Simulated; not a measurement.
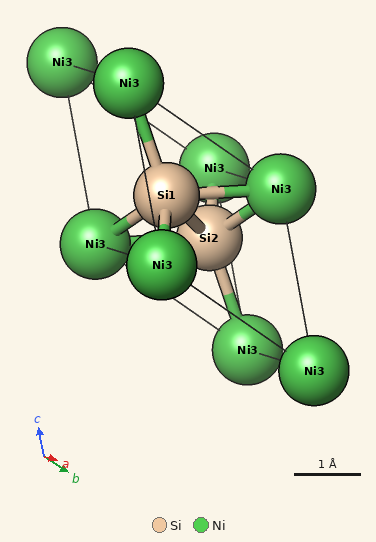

The input geometry of run A (ball-and-stick view of the reduced cell, seen slightly off an axis; atoms are numbered from 1 in the order of the input). An atom can appear more than once, as a periodic image.

# NiSi2: a failed or faulty run and its cure

System: NiSi2 (3 atoms in the cell).
Method of run A: DFT, PBE, plane waves, PAW, no spin polarisation.

The structure derives from an entry of the Crystallography Open Database. Some settings of this run were made unusual or wrong on purpose. Text and figures count atoms from 1; the logs count them from 0 in places.

### Input file, run A
```yaml
crystal:
  lattice:
    - [0.0, 2.11336841, 2.14604937]
    - [2.11336841, 0.0, 2.14604937]
    - [2.11336841, 2.11336841, 0.0]
  atoms:
    - { symbol: Si, position: [0.25, 0.25, 0.25] }
    - { symbol: Si, position: [0.75, 0.75, 0.75] }
    - { symbol: Ni, position: [0.0, 0.0, 0.0] }
basis:
  ecutwfc: 420
kpoints:
  mp_grid: { grid: [16, 16, 16] }
hamiltonian:
  xc: pbe
scf:
  occupations: { method: gaussian, width: 0.15 }
  max_iter: 80
output:
  forces: true
  eigenvalues: true
  stress: true
```

Command:
```bash
dft run input.yaml --threads 2 --pin off --max-ram 5120MiB --backend cpu --events-out ev --progress --plain --runs-dir out
```

Hardware: 2 threads of Intel Xeon @ 2.70GHz, 189 GiB of memory available, shared host.

### Output, shortened to warnings, some set-up lines, iterations and results (run A)
```
Basis set: ecut = 420 eV, 347 PW (Γ), exchange–correlation on 48×48×40 points (8 copies of the dense FFT grid, shifted against one another)
Symmetry: 16 space group operations
k-points: 349 of 4096
Initial density: superposition of atomic densities (neutral atoms: chi_scale 0, normalization atom), corrected by the library's trained network
[...]
SCF iter   1: F=—  HF=-7093.298895 eV  |F-HF|=—  |Δ(HF+E_count)|=         —  Δρ=7.39e-2  dr2=6.12e-1  ethr=1.77e-3  ⟨swp⟩=6.4  Hψ=34022  notcnv=0
SCF iter   2: F=—  HF=-7093.204004 eV  |F-HF|=—  |Δ(HF+E_count)|=   9.49e-2  Δρ=3.54e-2  dr2=1.48e-1  ethr=1.77e-3  ⟨swp⟩=2.0  Hψ=10047  notcnv=0  defer=1
SCF iter   3: F=—  HF=-7093.164137 eV  |F-HF|=—  |Δ(HF+E_count)|=   3.99e-2  Δρ=6.31e-3  dr2=4.52e-3  ethr=5.70e-4  ⟨swp⟩=2.8  Hψ=10215  notcnv=0  defer=1
SCF iter   4: F=—  HF=-7093.163508 eV  |F-HF|=—  |Δ(HF+E_count)|=   6.29e-4  Δρ=1.99e-3  dr2=3.11e-4  ethr=1.74e-5  ⟨swp⟩=2.4  Hψ=10008  notcnv=0  defer=1
SCF iter   5: F=—  HF=-7093.163640 eV  |F-HF|=—  |Δ(HF+E_count)|=   1.32e-4  Δρ=2.61e-4  dr2=9.73e-6  ethr=1.20e-6  ⟨swp⟩=2.1  Hψ=8966  notcnv=0  defer=1
SCF iter   6: F=—  HF=-7093.163616 eV  |F-HF|=—  |Δ(HF+E_count)|=   2.42e-5  Δρ=5.23e-5  dr2=3.25e-7  ethr=3.74e-8  ⟨swp⟩=2.3  Hψ=9210  notcnv=0  defer=1
SCF iter   7: F=-7093.163616 eV  HF=-7093.163616 eV  |F-HF|=1.81e-9  |Δ(HF+E_count)|=   3.18e-8  Δρ=3.11e-6  dr2=1.30e-9  ethr=3.85e-10  ⟨swp⟩=8.2  Hψ=33646  notcnv=0
SCF 1 converged in 7 iterations: F = -7093.163616 eV  dr2 = 1.30e-9
SCF converged after 7 iterations
Free energy (F): -7093.163616 eV
Harris-Foulkes:  -7093.163616 eV  (|F-HF|=1.81e-9)
Internal energy: -7093.158604 eV  (E = F + TS)
E sigma→0 (E₀):  -7093.161110 eV
Entropy (-TS):   -0.005012 eV (-1.671 meV/atom)
Fermi energy:    30.758175 eV
--- Per-component energies (eV) ---
  E_band       = -21.234799
  E_kinetic    = 446.920881
  E_local      = -3886.254777  (includes V_loc(G=0)·N_el)
  E_nonlocal   = 702.989538
  E_hartree    = 1739.380176
  E_xc         = -226.524822
  E_vxc        = -243.862340  (∫ρ·V_xc dr)
  E_paw        = -2652.976231  (= ΣΔE_a)
  E_vpaw       = -519.791953  (= ΣTr[D̂ρ^β])
  E_aug_tail   = 0.000598  (compensation charges beyond the density's cutoff)
  E_ewald      = -3216.693967
  E_smearing   = -0.005012  (= −TS)
  E_closure    = -0.000000  (closes the sum)
  Σ components = -7093.163616   (vs F -7093.163616, Δ=0.00e0)
--- Forces (eV/Å), atoms counted from 1 ---
  atom   1  Si     0.00000000     0.00000000    -0.00000000
  atom   2  Si    -0.00000000     0.00000000     0.00000000
  atom   3  Ni     0.00000000    -0.00000000    -0.00000000
  max |Σ_I F_I| component: 4.58e-29 eV/Å
--- Stress (GPa, compression-positive) ---
      562.254332       0.000000      -0.000000
        0.000000     562.254332      -0.000000
       -0.000000      -0.000000     553.859658
  P = ⅓ Tr σ = 559.4561 GPa (5594.561 kbar)
```

### What went wrong, and how is the input to be mended?

The input was spoiled on purpose: a lattice far too small (`crystal.lattice`). The atoms are squeezed together and the pressure is enormous. The run converged all the same; its numbers are those of the faulty input and shouldn't be used.

A run of the same system that converges differs from this input as follows (lines with − go, lines with + come):
```diff
-    - [0.0, 2.11336841, 2.14604937]
-    - [2.11336841, 0.0, 2.14604937]
-    - [2.11336841, 2.11336841, 0.0]
+    - [0.0, 2.6417105182, 2.6417105182]
+    - [2.6417105182, 0.0, 2.6417105182]
+    - [2.6417105182, 2.6417105182, 0.0]
-  max_iter: 80
```

### Output, shortened to warnings, some set-up lines, iterations and results (run B)
```
Basis set: ecut = 420 eV, 725 PW (Γ), exchange–correlation on 50×50×50 points (8 copies of the dense FFT grid, shifted against one another)
Symmetry: 48 space group operations
k-points: 145 of 4096
Initial density: superposition of atomic densities (neutral atoms: chi_scale 0, normalization atom), corrected by the library's trained network
[...]
SCF iter   1: F=—  HF=-7112.249917 eV  |F-HF|=—  |Δ(HF+E_count)|=         —  Δρ=1.21e-2  dr2=3.77e-2  ethr=1.77e-3  ⟨swp⟩=5.0  Hψ=12462  notcnv=0
SCF iter   2: F=—  HF=-7112.246635 eV  |F-HF|=—  |Δ(HF+E_count)|=   3.28e-3  Δρ=3.50e-3  dr2=4.25e-3  ethr=1.45e-4  ⟨swp⟩=1.1  Hψ=3646  notcnv=0
SCF iter   3: F=—  HF=-7112.246177 eV  |F-HF|=—  |Δ(HF+E_count)|=   4.58e-4  Δρ=1.12e-3  dr2=5.35e-4  ethr=1.63e-5  ⟨swp⟩=1.0  Hψ=2460  notcnv=0
SCF iter   4: F=—  HF=-7112.246192 eV  |F-HF|=—  |Δ(HF+E_count)|=   1.49e-5  Δρ=3.94e-4  dr2=5.56e-5  ethr=2.06e-6  ⟨swp⟩=2.6  Hψ=3783  notcnv=0  defer=1
SCF iter   5: F=—  HF=-7112.246176 eV  |F-HF|=—  |Δ(HF+E_count)|=   1.55e-5  Δρ=1.16e-4  dr2=6.80e-6  ethr=2.14e-7  ⟨swp⟩=2.2  Hψ=3131  notcnv=0  defer=1
SCF iter   6: F=—  HF=-7112.246179 eV  |F-HF|=—  |Δ(HF+E_count)|=   3.48e-6  Δρ=3.39e-5  dr2=6.00e-7  ethr=2.62e-8  ⟨swp⟩=2.1  Hψ=3329  notcnv=0  defer=1
SCF iter   7: F=-7112.246180 eV  HF=-7112.246180 eV  |F-HF|=3.11e-8  |Δ(HF+E_count)|=   7.04e-8  Δρ=1.09e-5  dr2=4.24e-8  ethr=3.85e-10  ⟨swp⟩=5.4  Hψ=10952  notcnv=0
SCF 1 converged in 7 iterations: F = -7112.246180 eV  dr2 = 4.24e-8
SCF converged after 7 iterations
Free energy (F): -7112.246180 eV
Harris-Foulkes:  -7112.246180 eV  (|F-HF|=3.11e-8)
Internal energy: -7112.236837 eV  (E = F + TS)
E sigma→0 (E₀):  -7112.241508 eV
Entropy (-TS):   -0.009342 eV (-3.114 meV/atom)
Fermi energy:    14.611978 eV
--- Per-component energies (eV) ---
  E_band       = -320.953784
  E_kinetic    = 375.590705
  E_local      = -4814.002196  (includes V_loc(G=0)·N_el)
  E_nonlocal   = 678.738955
  E_hartree    = 2085.911307
  E_xc         = -201.515423
  E_vxc        = -211.490780  (∫ρ·V_xc dr)
  E_paw        = -2650.464002  (= ΣΔE_a)
  E_vpaw       = -521.595050  (= ΣTr[D̂ρ^β])
  E_aug_tail   = 0.000484  (compensation charges beyond the density's cutoff)
  E_ewald      = -2586.496668
  E_smearing   = -0.009342  (= −TS)
  E_closure    = 0.000000  (closes the sum)
  Σ components = -7112.246180   (vs F -7112.246180, Δ=0.00e0)
--- Forces (eV/Å), atoms counted from 1 ---
  atom   1  Si     0.00000000     0.00000000    -0.00000000
  atom   2  Si     0.00000000     0.00000000    -0.00000000
  atom   3  Ni    -0.00000000    -0.00000000     0.00000000
  max |Σ_I F_I| component: 5.55e-17 eV/Å
--- Stress (GPa, compression-positive) ---
       16.145006      -0.000000       0.000000
       -0.000000      16.145006       0.000000
       -0.000000       0.000000      16.145006
  P = ⅓ Tr σ = 16.1450 GPa (161.450 kbar)
```

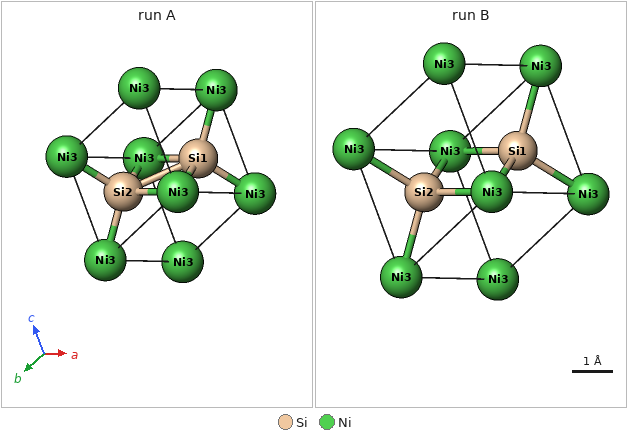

The two input geometries at one scale (ball-and-stick view of the reduced cell, seen at an oblique angle). The atoms keep their places relative to the cell (all moves are under 0.005 Å). The volume changes by +92.3 %, with a = b 2.989 → 3.736 Å (+25.0 %), c 3.012 → 3.736 Å (+24.0 %), α 119.7° → 120.0°, β 119.7° → 120.0°. Among the contacts that change: Si1–Si2 2.113 → 2.642 Å, Si1–Ni3 1.840 → 2.288 Å.

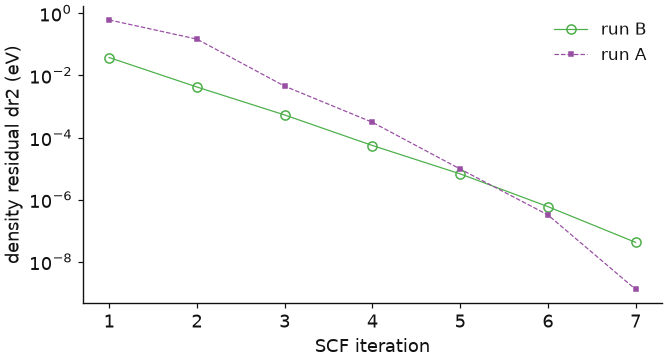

Convergence of the two runs: density residual dr2 against the SCF iteration. Run B takes 7 iterations in all, and run A takes 7.

### The two runs side by side

| quantity | run A | run B |
| --- | --- | --- |
| outcome | converged | converged |
| free energy per atom (eV) | −2364.3879 | −2370.7487 |
| energy per atom, smearing taken to zero (eV) | −2364.3870 | −2370.7472 |
| gap on the mesh (eV) | 0.00 | 0.00 |
| pressure (GPa) | 559.46 | 16.15 |
| volume per atom (Å³) | 6.39 | 12.29 |
| largest force (eV/Å) | 0.000 | 0.000 |
| SCF iterations | 7 | 7 |
| irreducible k-points | 349 | 145 |
| plane waves at Γ | 347 | 725 |
| wall time (shared host) | 5.5 s | 2.7 s |

With the same functional and potentials, run B lies 6360.9 meV per atom lower. The pressure goes from 559.46 to 16.15 GPa. The volume per atom goes from 6.39 to 12.29 Å³. The number of SCF iterations is the same. The irreducible k-points go from 349 to 145. The plane waves at Γ go from 347 to 725. On the same kind of shared host run B took about 0.5 times as long.

Notes on run B: The run has no spin polarisation, so a magnetic state may lie lower. The cell is under a pressure of 16.1 GPa at this level, so it is not at its volume of zero pressure.
